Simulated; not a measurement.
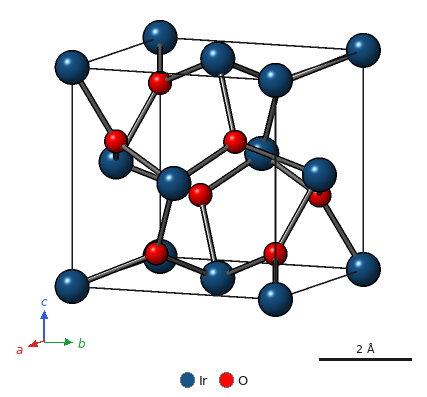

Crystal structure, ball-and-stick style, seen slightly off an axis. Thin lines show the conventional unit cell, with boundary atoms drawn in all their periodic places.

The lattice constants are a = 4.863 Å, b = 4.863 Å, c = 4.863 Å, α = 90.00°, β = 90.00°, γ = 90.00°.

The composition is IrO2.

Which space group does it belong to?

Pa-3 (No. 205), with Ir on 4a and O on 8c.

What is the coordination of O?

Three Ir in a trigonal planar arrangement at about 2.0 Å.

In how many dimensions do the bonds extend?

The bonds build a three-dimensional framework.

Starting structure: a structure listed in the Materials Project. Earlier steps of the study, as a rule a relaxation of our own, may have changed the cell and positions, so they can lie some per cent off the listed ones. An electronic-structure calculation with the program was run on it.

Timing: the PBEsol single point behind this (24 atoms in its input) took 11 s of wall time on 4 threads of Intel Xeon at 2.5 GHz (Skylake/Cascade Lake), with a peak memory of 1.1 GiB. The host was shared with other jobs. The program was a development build.
